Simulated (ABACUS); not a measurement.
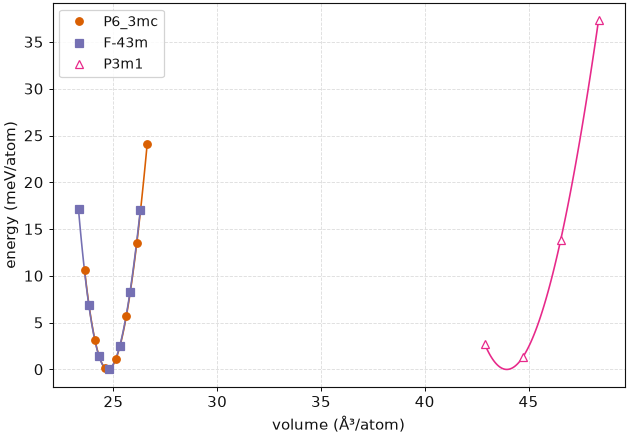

The picture above shows the energy against volume, with one curve for each structure, for CdS. Each energy curve has its own zero, so the curves don't rank the structures.

Calculation (ABACUS 3.10.1): DFT in plane waves or numerical atomic orbitals with pseudopotentials, no spin polarisation; energies at scaled volumes of the given cell, shape and fractions fixed, counted from the fit's minimum, third-order Birch-Murnaghan fit. Level: PBEsol.

- occupations: Fermi–Dirac
- smearing width: 0.05 eV
- wave cutoff: 1401 eV
- density cutoff: 5606 eV

Settings that differ: P6_3mc: k mesh 7×7×4, potentials PseudoDojo-NC-SR-0.4.1-PBEsol-standard; F-43m: k mesh 8×8×8, potentials PseudoDojo-NC-SR-0.4.1-PBEsol-standard; P3m1: k mesh 5×5×4, potentials SG15-ONCV-1.2-PBE.

The numbers behind the figure:

P6_3mc:
```tsv
volume (Å³/atom)	energy (meV/atom)
23.61	10.61
24.12	3.11
24.62	0.11
25.12	1.11
25.62	5.69
26.13	13.46
26.63	24.09
```

F-43m:
```tsv
volume (Å³/atom)	energy (meV/atom)
23.32	17.12
23.82	6.90
24.31	1.38
24.81	0.05
25.30	2.48
25.80	8.26
26.30	17.03
```

P3m1:
```tsv
volume (Å³/atom)	energy (meV/atom)
42.90	2.67
44.72	1.31
46.55	13.81
48.37	37.31
```

Caveats: home made orbitals (P3m1); the atomic fractions, and in a volume scan the shape, are frozen while scaling, which makes layered, chain and framework solids too stiff.

Cost: 21 timed runs behind this (PBEsol equation of state; inputs of 2 to 4 atoms) took 4.7 s to 4.3 min of wall time each (median 13 s), on 4 MPI ranks of Intel Xeon 6975P-C (Granite Rapids) or Intel Xeon Platinum 8375C (Ice Lake). Launch command: `OMP_NUM_THREADS=1 mpirun -np 4 abacus > log`. The hosts were shared with other jobs.
